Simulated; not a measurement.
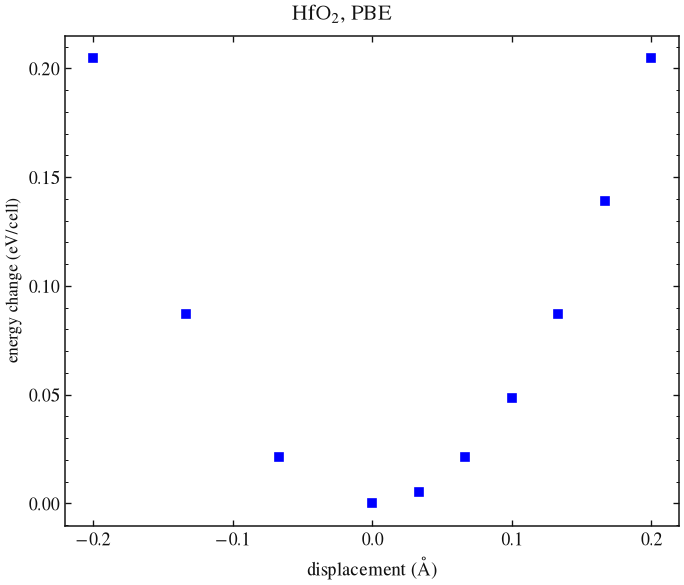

The plot gives the computed energy change against displacement for HfO₂, space group P4_2/nmc (No. 137).

The given structure:
```
CELL_PARAMETERS angstrom
3.60430 0.00000 0.00000
0.00000 3.60430 0.00000
0.00000 0.00000 5.26397
ATOMIC_POSITIONS crystal
Hf 0.50000 0.50000 0.50000
Hf 0.00000 0.00000 0.00000
O 0.00000 0.50000 0.69325
O 0.50000 0.00000 0.80675
O 0.50000 0.00000 0.30675
O 0.00000 0.50000 0.19325
```

Computed with an electronic-structure code: one atom of a crystal moved along a line, all else fixed, by plane-wave density functional theory with PAW datasets, free energies less that of the undisturbed cell, pressure positive in compression; scalar-relativistic. Level: PBE, no spin polarisation.

- wave cutoff: 420 eV
- k mesh: 6×6×4
- occupations: Gaussian
- smearing width: 0.05 eV
- k shift: (0, 0, 0) (mesh steps)
- start: relaxed
- moved atom: 1
- direction: (0.7071, −0.7071, 0) (Cartesian unit vector)

The points at displacement −0.1333, 0.0667 and 0.2 follow from computed ones by symmetry.

From this curve and the settings, what does the calculation give for the force along the direction (sum over moved atoms), pressure and gap on the k mesh at the same points?

The force along the direction (sum over moved atoms) falls from 2.19 eV/Å at displacement −0.2000 Å to −2.19 eV/Å at 0.2000 Å, and changes sign near 0.000 Å. The pressure goes from 2.526 GPa at displacement −0.2000 Å to 2.526 GPa at 0.2000 Å, not monotonically, with a low of 0.024 GPa at 0.0000 Å. The gap on the k mesh stays open and runs from 4.749 eV at displacement −0.2000 Å to 4.749 eV at 0.2000 Å, with its least value, 4.670 eV, at 0.0000 Å.

```
displacement (Å)  force along the direction (sum over moved atoms) (eV/Å)  pressure (GPa)  gap on the k mesh (eV)
         -0.2000                                                     2.19           2.526                   4.749
         -0.1333                                                     1.35           1.134                   4.711
         -0.0667                                                     0.64           0.302                   4.681
          0.0000                                                     0.00           0.024                   4.670
          0.0333                                                    -0.32           0.093                   4.673
          0.0667                                                    -0.64           0.302                   4.681
          0.1000                                                    -0.99           0.649                   4.695
          0.1333                                                    -1.35           1.134                   4.711
          0.1667                                                    -1.76           1.761                   4.730
          0.2000                                                    -2.19           2.526                   4.749
```

Time and hardware: 7 of the runs behind this (PBE single point; inputs of 6 atoms) needed 4.3 to 15 s of wall time each (median 11 s), on one thread of Arm Neoverse V2. Launch command: `dft run input.yaml --threads 1 --pin off --max-ram 2560MiB --backend cpu --events-out ev --progress --plain --runs-dir out`. The hosts were shared, and the program was a development build.
